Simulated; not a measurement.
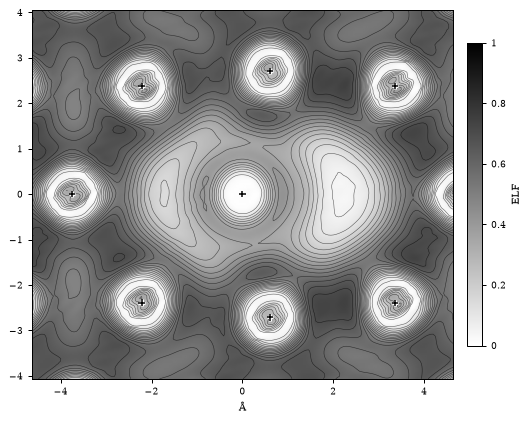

The electron localisation function on a plane through atoms (crosses mark nuclei in the plane).

These are results of DFT PBE, scalar-relativistic, plane waves, PAW, not measurements.

Candidates:
A. BaH$_{2}$, a = 4.44 Å, b = 4.44 Å, c = 6.03 Å, α = 90.00°, β = 90.00°, γ = 120.00°. Space group P6₃/mmc; a cell that goes back to a database of computed crystals (as listed there, or changed since), not necessarily the ambient phase.
B. Al$_{25}$Tl (cell with a defect), a = 8.57 Å, b = 8.57 Å, c = 8.57 Å, α = 60.00°, β = 60.00°, γ = 60.00°. 

Which system is this?

Candidate B: Al$_{25}$Tl on the (010) plane of the calculation cell, which holds Tl and Al. Al–Tl (2.78 Å): the ELF is about 0.45 at the midpoint. Al–Al (2.77 Å): the ELF peaks at about 0.75 between the atoms.

Time and hardware: of two timed runs behind this, the shorter took 6.8 s of wall time and the longer 34 s, on 2 to 4 threads of Intel Xeon 6975P-C (Granite Rapids) or Intel Xeon Platinum 8259CL (Skylake/Cascade Lake). Shared hosts; development build.
